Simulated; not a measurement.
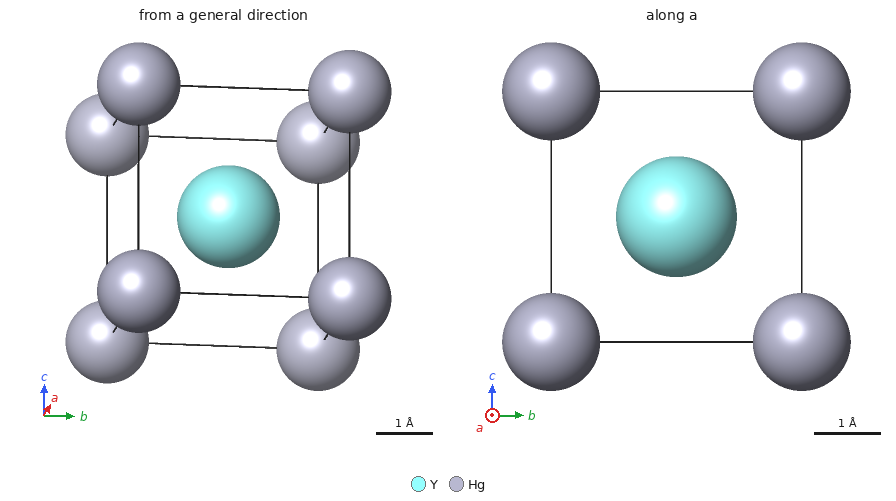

View from a general direction and along the a axis, drawn as a spheres-only model. The box is the conventional unit cell; atoms on or close to its faces, edges and corners are drawn wherever they repeat.

Cell dimensions are a = 3.815 Å, b = 3.815 Å, c = 3.815 Å, α = 90.00°, β = 90.00°, γ = 90.00°.

Count the atoms and give the formula.

YHg. The cell holds 1 Y, 1 Hg, counting shared atoms by their share.

What space-group symmetry does the structure have?

Pm-3m (No. 221), with Y on 1b and Hg on 1a.

Give the prototype.

Caesium chloride (CsCl, B2) type.

Source of the structure: a structure as deposited in the Crystallography Open Database. The cell was then strained or its atoms displaced on purpose. It went into a calculation with the program.

At this level of theory the cell isn't at rest (stretched, at -5 GPa), so its distances can differ from those at equilibrium, the more so the softer the solid.

The r2SCAN single point behind this (2 atoms in its input) took 26 s of wall time on one thread (processor not recorded). Launch command: `dft run input.yaml --threads 1 --pin off --max-ram 1331MiB --backend cpu --events-out ev --progress --plain --runs-dir out`. The program was a development build.
